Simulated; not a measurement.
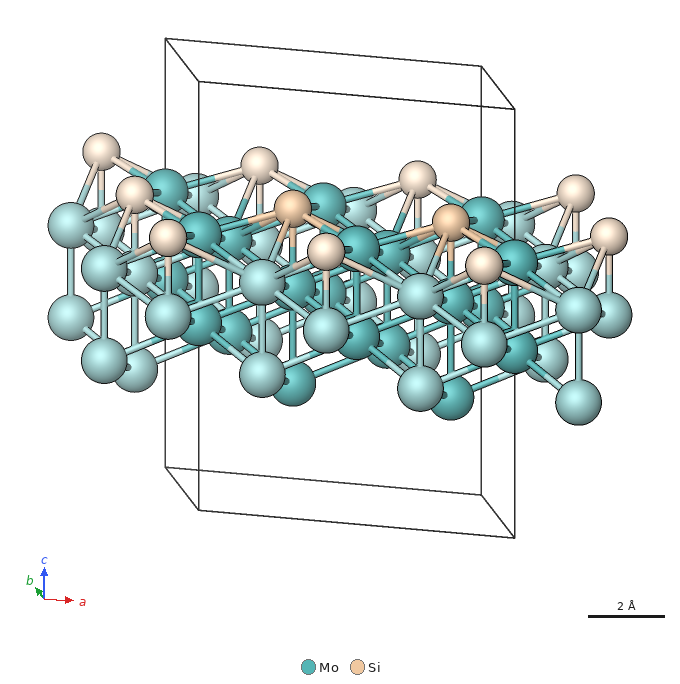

**Figure 1.** The structure as given in the input (ball-and-stick view of the 2 × 1 repeat of the cell, with the vacuum cut short, seen slightly off an axis; neighbours outside the cell are drawn fainter). An atom can appear more than once, as a periodic image.

**Geometry relaxation of Mo₆Si (part 1 of 2)**

- system: Mo₆Si (slab, 7 atoms in the cell)
- method: DFT PBEsol, scalar-relativistic, plane waves, PAW, PAW set soft_1, no spin polarisation

The structure derives from an entry of the Crystallography Open Database. The input holds or restrains some coordinates.

Input file:
```yaml
crystal:
  lattice:
    - [4.4256825775, 0.0, 0.0]
    - [-2.2128412888, 3.8327535412, 0.0]
    - [0.0, 0.0, 19.7247696238]
  atoms:
    - { symbol: Mo, position: [0.6666666667, 0.3333333333, 0.2027907081] }
    - { symbol: Mo, position: [0.3333333333, 0.6666666667, 0.2485904153] }
    - { symbol: Mo, position: [0.0, 0.0, 0.2943901225] }
    - { symbol: Mo, position: [0.6666666667, 0.3333333333, 0.3368101115] }
    - { symbol: Mo, position: [0.3333333333, 0.6666666667, 0.3772266203] }
    - { symbol: Mo, position: [0.0, 0.0, 0.4169767141] }
    - { symbol: Si, position: [0.6666666667, 0.3333333333, 0.4463813668] }
basis:
  ecutwfc: 420
kpoints:
  mp_grid: { grid: [6, 6, 1] }
hamiltonian:
  xc: pbesol
  pseudopotentials: { kind: paw, paw: { folder: soft_1 } }
scf:
  occupations: { method: gaussian, width: 0.1 }
output:
  forces: true
  eigenvalues: true
  write_density: true
  write_potential: true
  elf: true
  volumetric_format: npy
relax:
  adjacent_minimum: "off"
  f_tol: 0.025
  max_steps: 16
  constraints: [{ sites: [0, 1, 2, 3, 4, 5] }, { sites: [6], fix: xy }]
efield:
  axis: 3
  dipole_correction: true
  ramp_width: 0.04
```

Machine: 1 thread of Arm Neoverse V2, 24 GiB of memory available, shared host.

Launch command:
```bash
dft run input.yaml --threads 1 --pin off --max-ram 3072MiB --backend cpu --events-out ev --progress --plain --runs-dir out
```

Log:
```
Warning: [file] the record states the generating functional pbe (its physics header spells it `PBE`), which answers neither for hamiltonian.xc's functional nor for the pbesol family's — results may be inconsistent (PPs are generated against a specific XC)
Warning: [file] the record states the generating functional pbe (its physics header spells it `PBE`), which answers neither for hamiltonian.xc's functional nor for the pbesol family's — results may be inconsistent (PPs are generated against a specific XC)
Engine: dft, aarch64-unknown-linux-gnu
Pseudopotentials: kind: paw
Pseudopotential: Mo, paw, valence charge 14, recommended cutoff 420 eV (normal), [file]
Pseudopotential: Si, paw, valence charge 4, recommended cutoff 420 eV (normal), [file]
Functional definition: PBEsol
  exchange = pbesol_x
  correlation = pbesol_c
Crystal: 7 atoms, lattice volume = 334.582 Å³
Basis set: ecut = 420 eV, 6635 PW (Γ), exchange–correlation on 60×60×270 points (8 copies of the dense FFT grid, shifted against one another)
Bands: 53, of which v1, the nominal top of the filled ones, is band 44 counted from 1 (43 counted from 0)
Symmetry: 6 space group operations
Space group: P3m1 (ITA 156), of the structure as read, at distance tolerance 6.9e-5 Å
k-points: 7 of 36 (time reversal used)
Non-local potential: Mo, projectors of the file, l = 0: 3, l = 1: 2, l = 2: 2, l = 3: 1
Non-local potential: Si, projectors of the file, l = 0: 2, l = 1: 2, l = 2: 1
PAW form: soft (Blöchl's): semilocal exchange-correlation on the pseudo side does not see the compensation charge
PAW frozen core: Mo, regenerated for the run's functional, and the local potential with it (the file was generated under x = pbe(κ = 0.804, μ = 0.2195149727645171), c = pbe(β = 0.06672455060314922))
PAW frozen core: Si, regenerated for the run's functional, and the local potential with it (the file was generated under x = pbe(κ = 0.804, μ = 0.2195149727645171), c = pbe(β = 0.06672455060314922))
PAW one-centre angular grid: Mo, 590 points (default); XC on 64 Gauss nodes
PAW one-centre angular grid: Si, 110 points (default); XC on 64 Gauss nodes
Initial density: superposition of atomic densities (neutral atoms: chi_scale 0, normalization atom)
Initial wavefunctions: pseudopotential atomic-orbital guess
Functional: x = pbesol(κ = 0.804, μ = 0.12345679012345678), c = pbesol(β = 0.046)
SCF iter   1: F=—  HF=-30006.996654 eV  |F-HF|=—  |Δ(HF+E_count)|=         —  Δρ=6.29e-2  dr2=5.75e1  ethr=3.10e-3  p=-0.000 e·Å  D=-1.32e-6 V/Å  ΔV_dip=0.00 eV  dr2_dipole=1.01e1  V_vac-E_F(+/−)=6.52/6.52 eV  ⟨swp⟩=9.3  Hψ=1815  notcnv=0
efield: sawtooth ramp at fractional position 0.8046 (placed from the atoms, in the widest stretch of the axis that holds none; the zero of the levels goes with the place), width 0.0400; the density the first Hamiltonian is built on has a dipole p = -0.000 e·Å; the dipole correction subtracts the counter field D = -1.32e-6 V/Å, which shifts the + side's vacuum level by +0.00 eV against the − side's; the planar-averaged density in the ramp window peaks in size at 2.6e-6 e/Å³
preconditioner: auto → LDOS  [metal: Δε(μ)=0.039 eV  Ē_g=4.796 eV  σ=0.100 eV  W_gap=0.22  n_scr=66 (ndim 8)  ℏωp=12.8 eV  f_vac=0.578  D(μ)=7.93/eV (n_scr^D=54)  β→1.0]
SCF iter   2: F=—  HF=-30004.129238 eV  |F-HF|=—  |Δ(HF+E_count)|=    2.87e0  Δρ=5.75e-2  dr2=5.18e1  ethr=3.10e-3  p=-0.307 e·Å  D=-1.66e-1 V/Å  ΔV_dip=3.27 eV  dr2_dipole=1.13e1  V_vac-E_F(+/−)=5.44/2.17 eV  ⟨swp⟩=4.6  Hψ=1019  notcnv=0  defer=16
SCF iter   3: F=—  HF=-30000.244624 eV  |F-HF|=—  |Δ(HF+E_count)|=    3.88e0  Δρ=1.30e-2  dr2=1.59e0  ethr=3.10e-3  p=-0.106 e·Å  D=-5.71e-2 V/Å  ΔV_dip=1.13 eV  dr2_dipole=1.52e-1  V_vac-E_F(+/−)=5.43/4.30 eV  ⟨swp⟩=4.3  Hψ=939  notcnv=0  defer=15
SCF iter   4: F=—  HF=-30000.095141 eV  |F-HF|=—  |Δ(HF+E_count)|=   1.49e-1  Δρ=3.72e-3  dr2=1.16e-1  ethr=1.81e-3  p=-0.127 e·Å  D=-6.89e-2 V/Å  ΔV_dip=1.36 eV  dr2_dipole=2.57e-3  V_vac-E_F(+/−)=5.27/3.91 eV  ⟨swp⟩=2.7  Hψ=540  notcnv=0  defer=18
SCF iter   5: F=—  HF=-30000.075760 eV  |F-HF|=—  |Δ(HF+E_count)|=   1.94e-2  Δρ=2.14e-3  dr2=3.56e-2  ethr=1.31e-4  p=-0.137 e·Å  D=-7.40e-2 V/Å  ΔV_dip=1.46 eV  dr2_dipole=2.95e-4  V_vac-E_F(+/−)=5.14/3.68 eV  ⟨swp⟩=3.6  Hψ=725  notcnv=0  defer=18
SCF iter   6: F=—  HF=-30000.073151 eV  |F-HF|=—  |Δ(HF+E_count)|=   2.61e-3  Δρ=6.07e-4  dr2=2.97e-3  ethr=4.04e-5  p=-0.139 e·Å  D=-7.50e-2 V/Å  ΔV_dip=1.48 eV  dr2_dipole=3.11e-6  V_vac-E_F(+/−)=5.07/3.59 eV  ⟨swp⟩=2.0  Hψ=450  notcnv=0  defer=18
SCF iter   7: F=—  HF=-30000.073522 eV  |F-HF|=—  |Δ(HF+E_count)|=   3.71e-4  Δρ=2.71e-4  dr2=6.90e-4  ethr=3.38e-6  p=-0.141 e·Å  D=-7.60e-2 V/Å  ΔV_dip=1.50 eV  dr2_dipole=5.86e-6  V_vac-E_F(+/−)=5.03/3.53 eV  ⟨swp⟩=2.7  Hψ=603  notcnv=0  defer=18
SCF iter   8: F=—  HF=-30000.073481 eV  |F-HF|=—  |Δ(HF+E_count)|=   4.08e-5  Δρ=9.34e-5  dr2=1.64e-4  ethr=7.84e-7  p=-0.142 e·Å  D=-7.69e-2 V/Å  ΔV_dip=1.52 eV  dr2_dipole=6.77e-5  V_vac-E_F(+/−)=5.01/3.50 eV  ⟨swp⟩=2.1  Hψ=523  notcnv=0  defer=18
SCF iter   9: F=-30000.073504 eV  HF=-30000.073506 eV  |F-HF|=2.40e-6  |Δ(HF+E_count)|=   2.54e-5  Δρ=3.77e-5  dr2=1.30e-5  ethr=1.78e-8  p=-0.144 e·Å  D=-7.78e-2 V/Å  ΔV_dip=1.53 eV  dr2_dipole=8.55e-9  V_vac-E_F(+/−)=5.01/3.48 eV  ⟨swp⟩=25.4  Hψ=4366  notcnv=0
SCF 1 converged in 9 iterations: F = -30000.073504 eV  dr2 = 1.30e-5
  greatest PAW one-centre occupation: 0.999 electrons in one spin orbital (limit 2), on the Mo atom at site 1 (counted from 0), in its partial waves of l = 0
relax step   1: F+E_penalty+E_count = -30000.07350370 eV  Δ(F+E_penalty+E_count) = +0.000e0 eV  max|allowed force component| = 4.816e0 eV/Å  Δτ_max = 0.0000 Å  (9 SCF iters, dr2 threshold 1.56e-5 eV, accepted)
Initial density: handed on by an earlier stage of this run
Initial wavefunctions: those handed on with the density
iter 1 solved again at ethr=5.57e-4 eV; its pass at ethr=3.10e-3 eV (dr2=4.91e-1 eV) is discarded
SCF iter   1: F=—  HF=-30000.675992 eV  |F-HF|=—  |Δ(HF+E_count)|=         —  Δρ=6.55e-3  dr2=3.98e-1  ethr=5.57e-4  p=-0.144 e·Å  D=-7.78e-2 V/Å  ΔV_dip=1.53 eV  dr2_dipole=3.48e-3  V_vac-E_F(+/−)=4.99/3.46 eV  ⟨swp⟩=2.0  Hψ=1288  notcnv=0  defer=17
efield: sawtooth ramp at fractional position 0.8046 (handed on by an earlier solve), width 0.0400; the density the first Hamiltonian is built on has a dipole p = -0.144 e·Å; the dipole correction subtracts the counter field D = -7.78e-2 V/Å, which shifts the + side's vacuum level by +1.53 eV against the − side's; the planar-averaged density in the ramp window peaks in size at 3.2e-6 e/Å³
preconditioner: auto → LDOS  [metal: Δε(μ)=0.018 eV  Ē_g=4.021 eV  σ=0.100 eV  W_gap=0.10  n_scr=66 (ndim 8)  ℏωp=12.8 eV  f_vac=0.583  D(μ)=8.17/eV (n_scr^D=66)  β→1.0]
SCF iter   2: F=—  HF=-30000.653912 eV  |F-HF|=—  |Δ(HF+E_count)|=   2.21e-2  Δρ=5.22e-3  dr2=2.35e-1  ethr=4.52e-4  p=-0.150 e·Å  D=-8.12e-2 V/Å  ΔV_dip=1.60 eV  dr2_dipole=2.51e-2  V_vac-E_F(+/−)=5.09/3.49 eV  ⟨swp⟩=3.1  Hψ=728  notcnv=0  defer=17
SCF iter   3: F=—  HF=-30000.621123 eV  |F-HF|=—  |Δ(HF+E_count)|=   3.28e-2  Δρ=1.26e-3  dr2=1.28e-2  ethr=2.67e-4  p=-0.147 e·Å  D=-7.95e-2 V/Å  ΔV_dip=1.57 eV  dr2_dipole=3.20e-4  V_vac-E_F(+/−)=5.06/3.49 eV  ⟨swp⟩=2.0  Hψ=593  notcnv=0  defer=21
SCF iter   4: F=—  HF=-30000.619909 eV  |F-HF|=—  |Δ(HF+E_count)|=   1.21e-3  Δρ=4.54e-4  dr2=2.29e-3  ethr=1.46e-5  p=-0.149 e·Å  D=-8.04e-2 V/Å  ΔV_dip=1.59 eV  dr2_dipole=8.18e-5  V_vac-E_F(+/−)=5.08/3.49 eV  ⟨swp⟩=2.9  Hψ=641  notcnv=0  defer=21
SCF iter   5: F=—  HF=-30000.619677 eV  |F-HF|=—  |Δ(HF+E_count)|=   2.32e-4  Δρ=1.02e-4  dr2=8.70e-5  ethr=2.61e-6  p=-0.149 e·Å  D=-8.04e-2 V/Å  ΔV_dip=1.59 eV  dr2_dipole=1.92e-5  V_vac-E_F(+/−)=5.08/3.50 eV  ⟨swp⟩=2.0  Hψ=466  notcnv=0  defer=21
SCF iter   6: F=-30000.619677 eV  HF=-30000.619678 eV  |F-HF|=1.04e-6  |Δ(HF+E_count)|=   1.24e-6  Δρ=2.98e-5  dr2=4.67e-6  ethr=9.88e-8  p=-0.149 e·Å  D=-8.04e-2 V/Å  ΔV_dip=1.59 eV  dr2_dipole=2.02e-9  V_vac-E_F(+/−)=5.08/3.50 eV  ⟨swp⟩=24.6  Hψ=4556  notcnv=0
SCF 2 converged in 6 iterations: F = -30000.619677 eV  dr2 = 4.67e-6
  greatest PAW one-centre occupation: 0.999 electrons in one spin orbital (limit 2), on the Mo atom at site 3 (counted from 0), in its partial waves of l = 0
relax step   2: F+E_penalty+E_count = -30000.61967694 eV  Δ(F+E_penalty+E_count) = -5.462e-1 eV  max|allowed force component| = 1.140e0 eV/Å  Δτ_max = 0.1950 Å  (6 SCF iters, dr2 threshold 1.00e-4 eV, accepted)
SCF iter   1: F=—  HF=-30000.675765 eV  |F-HF|=—  |Δ(HF+E_count)|=         —  Δρ=2.09e-3  dr2=4.86e-2  ethr=7.68e-4  p=-0.149 e·Å  D=-8.04e-2 V/Å  ΔV_dip=1.59 eV  dr2_dipole=3.77e-3  V_vac-E_F(+/−)=5.08/3.49 eV  ⟨swp⟩=3.4  Hψ=695  notcnv=0  defer=19
efield: sawtooth ramp at fractional position 0.8046 (handed on by an earlier solve), width 0.0400; the density the first Hamiltonian is built on has a dipole p = -0.149 e·Å; the dipole correction subtracts the counter field D = -8.04e-2 V/Å, which shifts the + side's vacuum level by +1.59 eV against the − side's; the planar-averaged density in the ramp window peaks in size at 3.2e-6 e/Å³
preconditioner: auto → LDOS  [metal: Δε(μ)=0.010 eV  Ē_g=4.000 eV  σ=0.100 eV  W_gap=0.06  n_scr=66 (ndim 8)  ℏωp=12.8 eV  f_vac=0.580  D(μ)=8.03/eV (n_scr^D=66)  β→1.0]
SCF iter   2: F=—  HF=-30000.673534 eV  |F-HF|=—  |Δ(HF+E_count)|=   2.23e-3  Δρ=1.76e-3  dr2=3.05e-2  ethr=5.52e-5  p=-0.150 e·Å  D=-8.09e-2 V/Å  ΔV_dip=1.60 eV  dr2_dipole=3.58e-3  V_vac-E_F(+/−)=5.10/3.50 eV  ⟨swp⟩=3.1  Hψ=669  notcnv=0  defer=19
SCF iter   3: F=—  HF=-30000.669769 eV  |F-HF|=—  |Δ(HF+E_count)|=   3.76e-3  Δρ=3.60e-4  dr2=9.77e-4  ethr=3.47e-5  p=-0.148 e·Å  D=-8.02e-2 V/Å  ΔV_dip=1.58 eV  dr2_dipole=1.81e-5  V_vac-E_F(+/−)=5.09/3.50 eV  ⟨swp⟩=2.0  Hψ=494  notcnv=0  defer=19
SCF iter   4: F=—  HF=-30000.669652 eV  |F-HF|=—  |Δ(HF+E_count)|=   1.17e-4  Δρ=1.28e-4  dr2=1.91e-4  ethr=1.11e-6  p=-0.148 e·Å  D=-8.03e-2 V/Å  ΔV_dip=1.58 eV  dr2_dipole=1.19e-5  V_vac-E_F(+/−)=5.09/3.50 eV  ⟨swp⟩=3.0  Hψ=688  notcnv=0  defer=19
SCF iter   5: F=-30000.669637 eV  HF=-30000.669649 eV  |F-HF|=1.13e-5  |Δ(HF+E_count)|=   3.27e-6  Δρ=3.87e-5  dr2=1.39e-5  ethr=9.23e-8  p=-0.148 e·Å  D=-8.02e-2 V/Å  ΔV_dip=1.58 eV  dr2_dipole=1.78e-6  V_vac-E_F(+/−)=5.09/3.51 eV  ⟨swp⟩=21.7  Hψ=4100  notcnv=0
SCF 3 converged in 5 iterations: F = -30000.669637 eV  dr2 = 1.39e-5
relax step   3: F+E_penalty+E_count = -30000.66963722 eV  Δ(F+E_penalty+E_count) = -4.996e-2 eV  max|allowed force component| = 1.422e-1 eV/Å  Δτ_max = 0.0803 Å  (5 SCF iters, dr2 threshold 8.12e-5 eV, accepted)
SCF iter   1: F=—  HF=-30000.670305 eV  |F-HF|=—  |Δ(HF+E_count)|=         —  Δρ=3.14e-4  dr2=1.06e-3  ethr=1.52e-5  p=-0.148 e·Å  D=-8.02e-2 V/Å  ΔV_dip=1.58 eV  dr2_dipole=8.26e-5  V_vac-E_F(+/−)=5.09/3.50 eV  ⟨swp⟩=2.0  Hψ=629  notcnv=0  defer=6
efield: sawtooth ramp at fractional position 0.8046 (handed on by an earlier solve), width 0.0400; the density the first Hamiltonian is built on has a dipole p = -0.148 e·Å; the dipole correction subtracts the counter field D = -8.02e-2 V/Å, which shifts the + side's vacuum level by +1.58 eV against the − side's; the planar-averaged density in the ramp window peaks in size at 3.2e-6 e/Å³
preconditioner: auto → LDOS  [metal: Δε(μ)=0.011 eV  Ē_g=3.998 eV  σ=0.100 eV  W_gap=0.06  n_scr=66 (ndim 8)  ℏωp=12.8 eV  f_vac=0.580  D(μ)=7.94/eV (n_scr^D=54)  β→1.0]
SCF iter   2: F=—  HF=-30000.670647 eV  |F-HF|=—  |Δ(HF+E_count)|=   3.41e-4  Δρ=2.45e-4  dr2=5.36e-4  ethr=1.21e-6  p=-0.148 e·Å  D=-8.02e-2 V/Å  ΔV_dip=1.58 eV  dr2_dipole=5.13e-5  V_vac-E_F(+/−)=5.09/3.51 eV  ⟨swp⟩=3.3  Hψ=717  notcnv=0  defer=5
SCF iter   3: F=—  HF=-30000.670590 eV  |F-HF|=—  |Δ(HF+E_count)|=   5.62e-5  Δρ=6.11e-5  dr2=2.90e-5  ethr=6.09e-7  p=-0.148 e·Å  D=-8.01e-2 V/Å  ΔV_dip=1.58 eV  dr2_dipole=1.52e-9  V_vac-E_F(+/−)=5.09/3.51 eV  ⟨swp⟩=2.0  Hψ=495  notcnv=0  defer=5
SCF iter   4: F=—  HF=-30000.670589 eV  |F-HF|=—  |Δ(HF+E_count)|=   1.34e-6  Δρ=1.97e-5  dr2=4.12e-6  ethr=3.30e-8  p=-0.148 e·Å  D=-8.01e-2 V/Å  ΔV_dip=1.58 eV  dr2_dipole=8.68e-8  V_vac-E_F(+/−)=5.09/3.51 eV  ⟨swp⟩=2.7  Hψ=590  notcnv=0  defer=5
SCF iter   5: F=-30000.670589 eV  HF=-30000.670589 eV  |F-HF|=1.48e-7  |Δ(HF+E_count)|=   2.84e-7  Δρ=5.53e-6  dr2=2.91e-7  ethr=1.44e-9  p=-0.148 e·Å  D=-8.01e-2 V/Å  ΔV_dip=1.58 eV  dr2_dipole=2.12e-8  V_vac-E_F(+/−)=5.09/3.51 eV  ⟨swp⟩=19.1  Hψ=3518  notcnv=0
SCF 4 converged in 5 iterations: F = -30000.670589 eV  dr2 = 2.91e-7
relax step   4: F+E_penalty+E_count = -30000.67058917 eV  Δ(F+E_penalty+E_count) = -9.520e-4 eV  max|allowed force component| = 1.170e-3 eV/Å  Δτ_max = 0.0133 Å  (5 SCF iters, dr2 threshold 1.26e-6 eV, accepted)
iter 1 solved again at ethr=3.21e-10 eV; its pass at ethr=3.10e-3 eV (dr2=2.82e-7 eV) is discarded
SCF iter   1: F=—  HF=-30000.670592 eV  |F-HF|=—  |Δ(HF+E_count)|=         —  Δρ=5.52e-6  dr2=2.81e-7  ethr=3.21e-10  p=-0.148 e·Å  D=-8.01e-2 V/Å  ΔV_dip=1.58 eV  dr2_dipole=1.80e-8  V_vac-E_F(+/−)=5.09/3.51 eV  ⟨swp⟩=1.0  Hψ=910  notcnv=0
efield: sawtooth ramp at fractional position 0.8046 (handed on by an earlier solve), width 0.0400; the density the first Hamiltonian is built on has a dipole p = -0.148 e·Å; the dipole correction subtracts the counter field D = -8.01e-2 V/Å, which shifts the + side's vacuum level by +1.58 eV against the − side's; the planar-averaged density in the ramp window peaks in size at 3.0e-6 e/Å³
preconditioner: auto → LDOS  [metal: Δε(μ)=0.011 eV  Ē_g=3.998 eV  σ=0.100 eV  W_gap=0.06  n_scr=66 (ndim 8)  ℏωp=12.8 eV  f_vac=0.580  D(μ)=7.92/eV (n_scr^D=54)  β→1.0]
SCF iter   2: F=—  HF=-30000.670589 eV  |F-HF|=—  |Δ(HF+E_count)|=   2.91e-6  Δρ=4.45e-6  dr2=1.51e-7  ethr=3.19e-10  p=-0.148 e·Å  D=-8.01e-2 V/Å  ΔV_dip=1.58 eV  dr2_dipole=2.28e-9  V_vac-E_F(+/−)=5.09/3.51 eV  ⟨swp⟩=2.0  Hψ=615  notcnv=0
SCF iter   3: F=-30000.670589 eV  HF=-30000.670589 eV  |F-HF|=1.63e-8  |Δ(HF+E_count)|=   3.04e-9  Δρ=1.61e-6  dr2=2.93e-8  ethr=1.14e-10  p=-0.148 e·Å  D=-8.01e-2 V/Å  ΔV_dip=1.58 eV  dr2_dipole=1.79e-10  V_vac-E_F(+/−)=5.09/3.51 eV  ⟨swp⟩=11.3  Hψ=2922  notcnv=0
SCF 5 converged in 3 iterations: F = -30000.670589 eV  dr2 = 2.93e-8
relax step   5: F+E_penalty+E_count = -30000.67058938 eV  Δ(F+E_penalty+E_count) = -2.078e-7 eV  max|allowed force component| = 1.121e-3 eV/Å  Δτ_max = 0.0000 Å  (3 SCF iters, accepted)
```

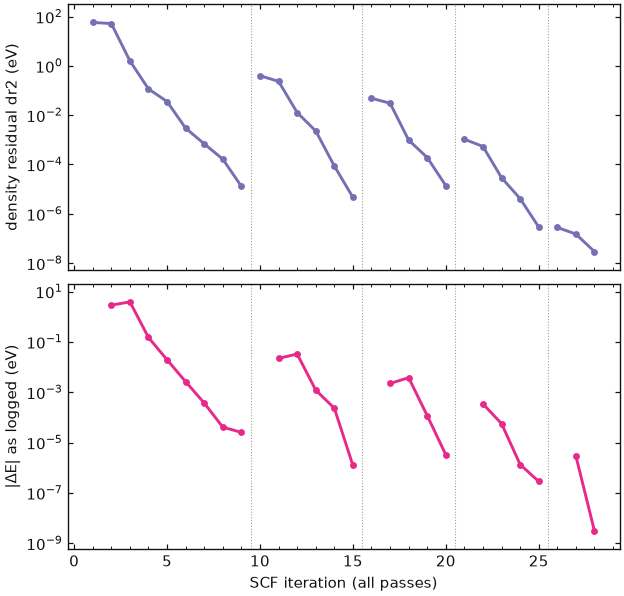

**Figure 2.** Convergence of the self-consistent field: density residual dr2 and size of the energy change against the SCF iteration. The dotted lines part the SCF passes of the relaxation: geometry steps, rejected trials and re-solves on a re-selected basis. The 5 passes take 3 to 9 iterations each, 28 in all.
